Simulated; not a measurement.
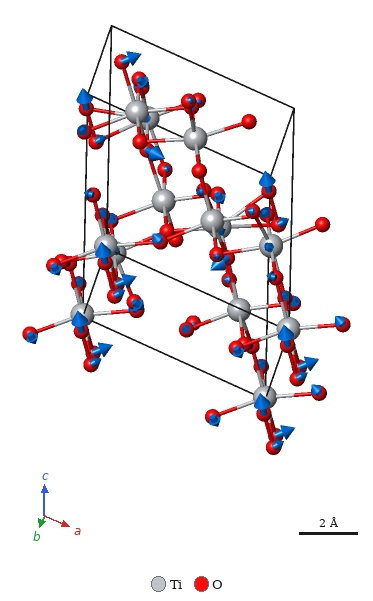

This is a relaxation of a defect cell of composition Ti10O21 (cell charge −2). The starting structure is drawn; blue arrows show the displacements, magnified 20 times.

A ball-and-stick model of the cell of the calculation, seen from a free direction.

Method: DFT PBE, scalar-relativistic, plane waves, PAW. (plane-wave cutoff 420 eV; k-point mesh 2 × 2 × 2; occupations gaussian; smearing width 0.02 eV; mesh shifted by (0.5, 0.5, 0.5); no spin polarisation; atoms relaxed in a fixed cell; force threshold 0.03 eV/Å; at most 40 steps)

### Which element moves most?

Oxygen: up to 0.045 Å, against 0.017 Å for titanium.

### What did the optimiser do to the structure, and how much energy did it gain?

An O atom moves most: 0.045 Å along [−1 −3 2]. By element the largest moves are O 0.045 Å, Ti 0.017 Å. The cell stays as it was. Near-neighbour distances that change, for instance: O–O 1.429 → 1.470 Å, O–Ti 1.988 → 1.957 Å, O–Ti 1.911 → 1.938 Å, O–Ti 2.115 → 2.137 Å. Among the angles between lasting bonds that change: Ti–O–Ti 135.2° → 132.9°. After 4 geometry steps the energy has fallen by 56.9 meV per cell of the calculation. The largest force component goes from 1.1 to 0.013 eV/Å. Cost: 32 s on 8 threads of Arm Neoverse V2, with other jobs on the host, peak memory 1.3 GiB.

Limits of the set-up: the k-point mesh is coarse for a cell with partly filled bands; the periodic images lie only 7.7 Å apart, so the values are limited by the cell's size; the cell is charged, on a uniform background, and energies carry no finite-size correction.
